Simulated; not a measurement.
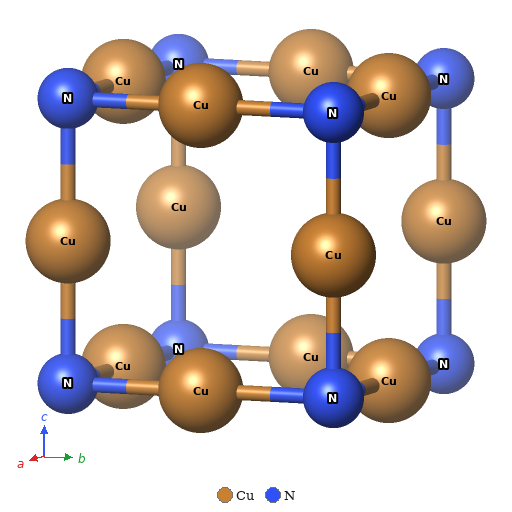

System: Cu₃N, space group Pm-3m (No. 221). The picture shows the conventional cell.

The given structure:
```yaml
crystal:
  lattice:
    - [3.80700, 0.00000, 0.00000]
    - [0.00000, 3.80700, 0.00000]
    - [0.00000, 0.00000, 3.80700]
  atoms:
    - { symbol: Cu, position: [0.00000, 0.00000, 0.50000] }
    - { symbol: Cu, position: [0.00000, 0.50000, 0.00000] }
    - { symbol: Cu, position: [0.50000, 0.00000, 0.00000] }
    - { symbol: N, position: [0.00000, 0.00000, 0.00000] }
```

How it was computed, with an electronic-structure code: all-electron LAPW DFT, no spin polarisation; energies at scaled volumes of the given cell, shape and fractions fixed, counted from the fit's minimum, third-order Birch-Murnaghan fit. Level: PBE.

| setting | value |
| --- | --- |
| k mesh | 7×7×7 |
| occupations | Fermi–Dirac |
| smearing width | 0.05 eV |
| potentials | all electron LAPW, scalar relativistic |
| program settings | basis error eV/atom 0.001 |

What does the calculation give for the energy and pressure against volume? The volume takes the values 12.97, 13.24, 13.52, 13.79, 14.07, 14.35, 14.62 Å³/atom.

A third-order Birch–Murnaghan fit gives V0 = 14.00 Å³/atom, B0 = 116 GPa and B′ = 4.7. The energy is 32.04 meV/atom at volume 12.97 Å³/atom and 9.21 meV/atom at 14.62 Å³/atom; the lowest computed point is at volume 14.07 Å³/atom (0.13 meV/atom). The pressure falls from 10.69 GPa at volume 12.97 Å³/atom to −4.55 GPa at 14.62 Å³/atom, and changes sign near 14.00 Å³/atom.

```csv
volume (Å³/atom),energy (meV/atom),pressure (GPa)
12.97,32.04,10.69
13.24,16.54,7.38
13.52,6.43,4.42
13.79,1.13,1.79
14.07,0.13,-0.57
14.35,2.96,-2.67
14.62,9.21,-4.55
```

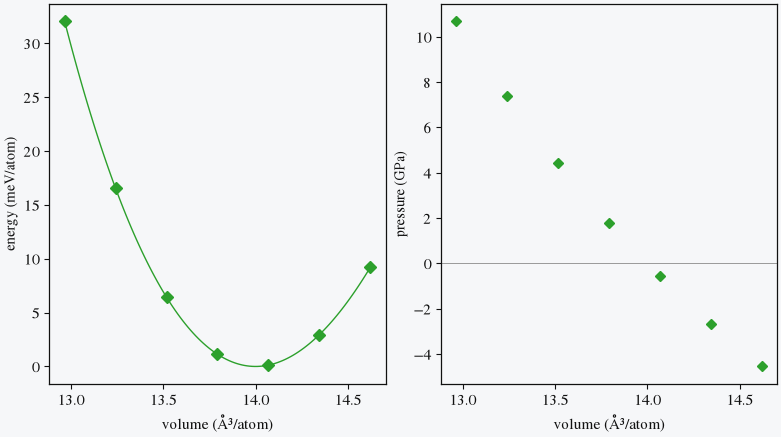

Time and hardware: the PBE equation of state behind this (4 atoms in its input) took 2.5 min on 2 threads of Intel Xeon at 2.5 GHz (Skylake/Cascade Lake). The host was shared, so the time is rough. The program was a development build.
